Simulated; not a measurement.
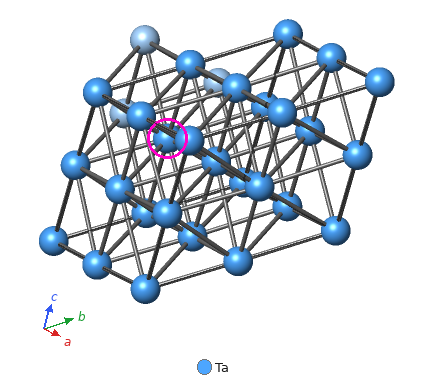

A ball-and-stick rendering, viewed slightly off an axis. Thin lines show the unit cell, with boundary atoms drawn in all their periodic places. The neighbours of the ringed atom that lie outside the box are added in fainter colours.

The lattice constants are a = 5.967 Å, b = 5.790 Å, c = 5.891 Å, α = 61.16°, β = 60.89°, γ = 63.92°.

How many atoms make up the cell?

8 (tantalum), counting shared atoms by their share.

From which higher-symmetry structure does this one deviate slightly?

It is a distorted form of a face-centred cubic structure, space group Fm-3m (No. 225) within 0.45 Å: face-centred cubic (Cu type).

The cell started as a structure as deposited in the Crystallography Open Database. The cell was then strained or its atoms displaced on purpose. The program was used for an electronic-structure calculation on it.

At this level of theory the run's own cell isn't at rest (stretched, at -6 GPa and force components up to 1.1 eV/Å), so its distances can differ from those at equilibrium, the more so the softer the solid.

The PBEsol single point behind this (8 atoms in its input) needed 5.8 min of wall time on 2 threads of Intel Xeon at 2.5 GHz (Skylake/Cascade Lake), with a peak memory of 2.9 GiB. The host was shared, and the program was a development build.
